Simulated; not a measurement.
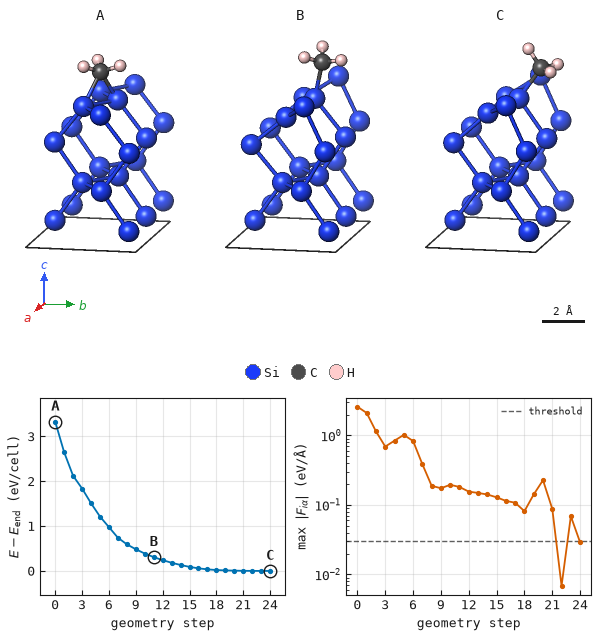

Frames of a constrained relaxation of a slab of composition Si₁₆H₃C (cut from the Fd-3m phase), marked on the history of the run. Style: ball-and-stick. Shown: the cell of the calculation, outlined in the plane, without the vacuum (origin shifted), slightly off an axis.

Case: CH3 put at a bridge Si-Si site. The slab is the (1 1 0) face of Si with CH3 on it. 8 atoms are held fixed.

All numbers below come from DFT PBE+D3(BJ), scalar-relativistic, plane waves, PAW. Set-up: plane-wave cutoff 420 eV; k-point mesh 4 × 6 × 1; occupations gaussian; smearing width 0.05 eV; collinear spin; dipole correction; atoms relaxed in a fixed cell; force threshold 0.03 eV/Å; at most 70 steps.

Q: What happens along the run?

A: The largest move is that of an H atom, 2.90 Å within the plane. By element the largest moves are H 2.90 Å, C 2.03 Å, Si 0.56 Å. The cell stays as it was. Some distances before and after: H–Si 1.921 → 3.802 Å, C–Si 1.920 → 3.539 Å, Si–Si 2.303 → 2.411 Å, Si–Si 2.303 → 2.359 Å. Bond angles that change, for instance: Si–Si–C 146.4° → 109.1°, Si–C–H 146.2° → 110.9°, Si–Si–Si 109.9° → 86.0°. After 24 geometry steps the energy has fallen by 3.331 eV per cell of the calculation. Largest force component left free by the constraints: 2.6 eV/Å at the start, 0.029 eV/Å at the end. The forces were under the threshold at step 22 (counted from 0), but the run went on from there. The run may lie on a higher electronic state than the lowest, so the end point isn't shown to be the ground-state structure. From step 0 to 11: an H atom moves most (1.36 Å), energy −3.022 eV per cell of the calculation. From step 11 to 24: an H atom moves most (1.90 Å), energy −0.309 eV per cell of the calculation.

| step | E − E(0), meV/atom | largest force component, eV/Å |
| --- | --- | --- |
| 0 | 0.00 | 2.5950 |
| 1 | -34.20 | 2.1079 |
| 2 | -60.46 | 1.1442 |
| 3 | -74.58 | 0.6921 |
| 4 | -91.00 | 0.8429 |
| 5 | -105.86 | 1.0205 |
| 6 | -117.65 | 0.8321 |
| 7 | -129.47 | 0.3857 |
| 8 | -136.81 | 0.1886 |
| 9 | -142.33 | 0.1741 |
| 10 | -147.12 | 0.1952 |
| 11 | -151.09 | 0.1815 |
| 12 | -154.46 | 0.1556 |
| 13 | -157.39 | 0.1489 |
| 14 | -159.86 | 0.1415 |
| 15 | -161.99 | 0.1288 |
| 16 | -163.61 | 0.1145 |
| 17 | -164.75 | 0.1077 |
| 18 | -165.51 | 0.0814 |
| 19 | -165.92 | 0.1418 |
| 20 | -166.17 | 0.2273 |
| 21 | -166.39 | 0.0879 |
| 22 | -166.47 | 0.0068 |
| 23 | -166.50 | 0.0689 |
| 24 | -166.53 | 0.0289 |

Limits of the set-up: the periodic images lie only 5.4 Å apart, so the values are limited by the cell's size.

Cost: a run of the PBE+D3(BJ) relaxation behind this (20 atoms in its input) took 37 min of wall time on 4 threads of Arm Neoverse V2, with a peak memory of 3.9 GiB. Command: `dft run input.yaml --threads 4 --pin off --max-ram 10240MiB --backend cpu --events-out ev --progress --plain --runs-dir out`. The host was shared, and the program was a development build.
